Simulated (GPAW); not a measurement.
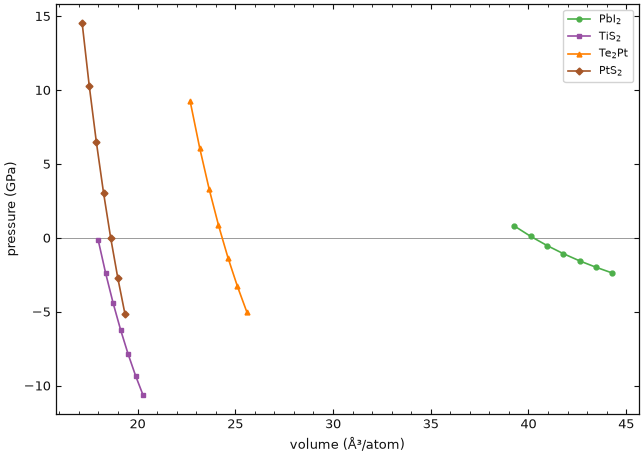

The plot gives the computed pressure against volume, with one curve for each compound, for PbI₂, PtS₂, Te₂Pt and TiS₂ (all in space group P-3m1 (No. 164)).

Method: PAW DFT in plane waves, on a grid or in atomic orbitals, no spin polarisation; energies at scaled volumes of the given cell, shape and fractions fixed, counted from the fit's minimum, third-order Birch-Murnaghan fit (GPAW 26.7.0). Level: LDA.

- occupations: Fermi–Dirac
- smearing width: 0.05 eV
- potentials: GPAW PAW data sets (gpaw data 1.2.1)
- wave cutoff: 600 eV

Settings that differ: PbI2: k mesh 6×6×3; TiS2: k mesh 7×7×4; Te2Pt: k mesh 6×6×4; PtS2: k mesh 7×7×4.

Question: Order the curves by fitted equilibrium volume, smallest first.

Answer: TiS₂ 18.022, PtS₂ 18.640, Te₂Pt 24.332, PbI₂ 40.249 Å³/atom.

Question: For PbI₂: how does the pressure vary with volume?

Answer: It falls from 0.80 GPa at volume 39.28 Å³/atom to −2.38 GPa at 44.30 Å³/atom, and changes sign near 40.25 Å³/atom.

Keep in mind: the fit and the printed pressures may not fully agree, or the minimum may lie near the end of the range (TiS2); spin-orbit coupling left out, heavy elements (PbI2, Te2Pt, PtS2); the atomic fractions, and in a volume scan the shape, are frozen while scaling, which makes layered, chain and framework solids too stiff.

The computed values:

PbI₂:
```
volume (Å³/atom)  pressure (GPa)
           39.28            0.80
           40.12            0.10
           40.95           -0.52
           41.79           -1.07
           42.62           -1.56
           43.46           -1.99
           44.30           -2.38
```

TiS₂:
```
volume (Å³/atom)  pressure (GPa)
           17.99           -0.16
           18.37           -2.41
           18.76           -4.43
           19.14           -6.24
           19.52           -7.87
           19.90           -9.34
           20.29          -10.65
```

Te₂Pt:
```
volume (Å³/atom)  pressure (GPa)
           22.69            9.24
           23.18            6.11
           23.66            3.33
           24.14            0.86
           24.63           -1.33
           25.11           -3.27
           25.59           -5.01
```

PtS₂:
```
volume (Å³/atom)  pressure (GPa)
           17.17           14.56
           17.53           10.29
           17.90            6.47
           18.26            3.06
           18.63            0.01
           18.99           -2.71
           19.36           -5.14
```

Cost: 4 timed runs behind this (LDA equation of state; inputs of 3 atoms) took 2 to 7.1 min of wall time each, on one thread of Arm Neoverse V2 or Intel Xeon at 2.5 GHz (Skylake/Cascade Lake). The hosts were shared with other jobs, which can slow a run.
